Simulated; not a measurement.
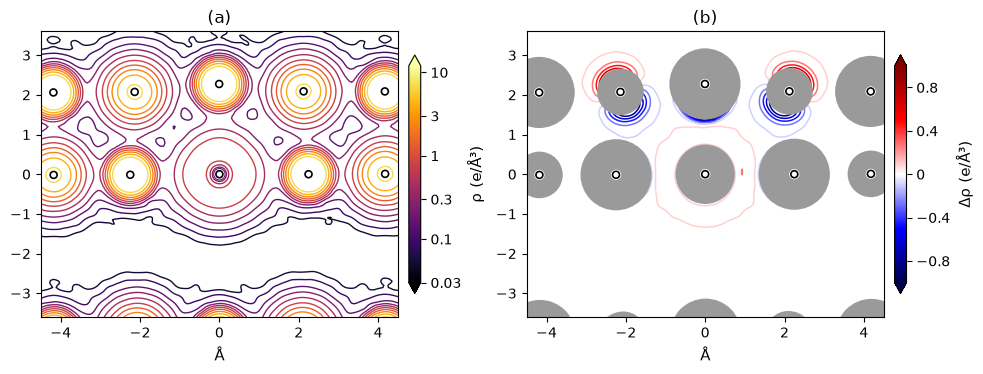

A point defect in MgO, in a 48-site supercell (relaxed): (a) valence pseudo-density and (b) its difference from the perfect crystal, on a plane through the defect site (centre) and two of its neighbours; periodic copies of the defect may show near the edges. Circles mark nuclei; grey discs cover the cores in (b).

Host space group P6_3/mmc; k mesh 2×2×2, Gaussian smearing of 0.05 eV; spin-polarised. The host cell comes from a database of computed structures, not from a measurement. Periodic copies of the defect are only 7.3 Å apart, so its states may overlap. The defect started at one place with small seeded moments; other sites and spin states weren't tried.

Level of theory: DFT PBE, scalar-relativistic, plane waves, PAW.

Which defect is it: interstitial Li, an oxygen vacancy or S on an oxygen site?

Answer. S on an oxygen site: the site holds an atom whose density differs from that of its host twins. Counted by group, the number of valence electrons is unchanged (the map also holds the semicore shells that the PAW files keep).

Run times: 2.5 min (neutral defect) and 5.8 s (perfect supercell), on 4 threads of Intel(R) Xeon(R) Platinum 8488C (Sapphire Rapids), on a shared host.
